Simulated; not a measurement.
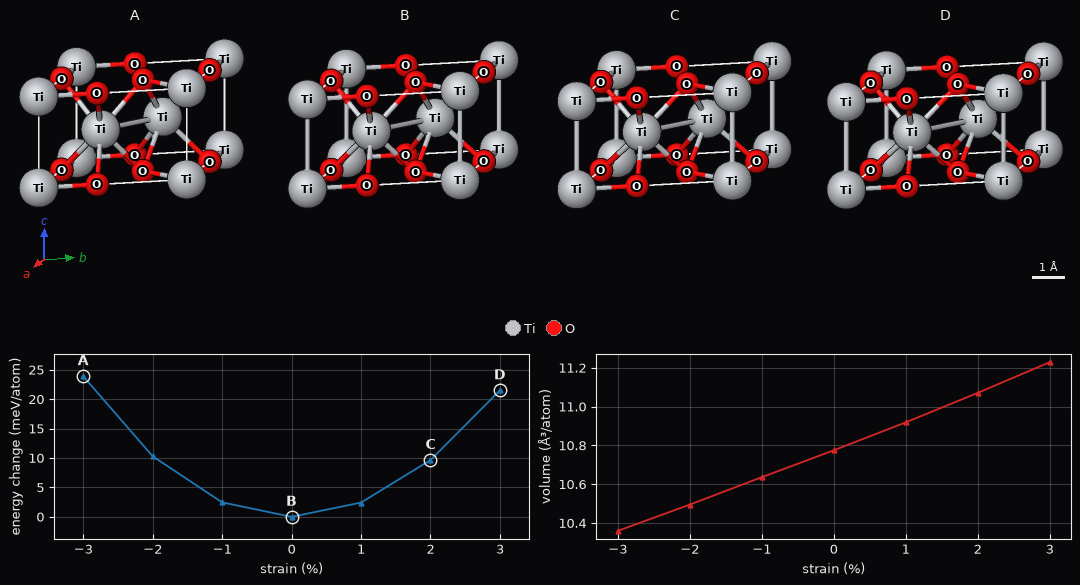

Members of a series of calculations on a crystal of TiO (set up in P-62m), marked on the first curve. The picture is a ball-and-stick view of the cell of the calculation, seen from a free direction.

The calculation used an electronic-structure code, DFT PBE+U, scalar-relativistic, plane waves, PAW. Settings: plane-wave cutoff 420 eV; k-point mesh 12 × 12 × 12; occupations gaussian; smearing width 0.1 eV; U Ti 4.0 eV; no spin polarisation.

> Describe the series.

Biaxial strain in the a–b plane, c and atoms relaxed. A (strain −3.0 %): energy change 23.9 meV/atom, volume 10.36 Å³ per atom. B (strain 0.0 %): energy change 0.0 meV/atom, volume 10.77 Å³ per atom. C (strain 2.0 %): energy change 9.7 meV/atom, volume 11.07 Å³ per atom. D (strain 3.0 %): energy change 21.5 meV/atom, volume 11.23 Å³ per atom. The rest compares A with D. The volume changes by +8.4 %, with a = b 4.913 → 5.216 Å (+6.2 %), c 2.974 → 2.859 Å (−3.9 %). Among the bonded contacts that change: Ti–Ti 2.836 → 3.012 Å, Ti–Ti 2.974 → 2.859 Å, O–Ti 1.944 → 2.016 Å.

Wall time of the runs with 6 atoms in the input, where recorded: PBE+U single point, 39 s; PBE+U cell relaxation (6 runs), 2.4 to 3.2 min each. They ran on one thread of Arm Neoverse V2. Each time covers all that its run computed. The hosts were shared, and the program was a development build.
